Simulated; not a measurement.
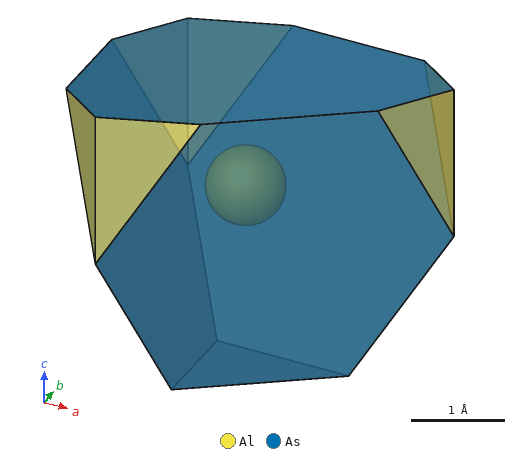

The polyhedron is the computed Voronoi (Dirichlet) cell of the central atom: each face lies in the plane that bisects the line to a neighbour. Central atom: Al (2b) in AlAs; faces take the colour of the neighbour behind them. Source: the end point of a relaxation with DFT, PBEsol, plane waves, PAW.

AlAs, space group P6_3mc (No. 186), a = 4.006 Å, b = 4.006 Å, c = 6.574 Å, α = 90.00°, β = 90.00°, γ = 120.00°

```json
{"site": "Al", "Wyckoff": "2b", "x": "0.3333", "y": "0.6667", "z": "0.0006"}
{"site": "As", "Wyckoff": "2b", "x": "0.3333", "y": "0.6667", "z": "0.3754"}
```

> What is the volume of this Voronoi cell?

22.8 Å³, equal to the mean volume per atom.

> Tabulate the neighbours by distance and solid angle.

```tsv
neighbour	faces	distance (Å)	solid angle (% of sphere)
As	4	2.45	89.5
Al	6	4.01	7.6
As	1	4.11	2.9
```

Time and hardware: the PBEsol relaxation behind this (4 atoms in its input) took 2.9 s (wall time) on 2 threads of AMD EPYC 7R13 (Zen 3), with a peak memory of 0.49 GiB. The host was shared with other jobs. The program was a development build.
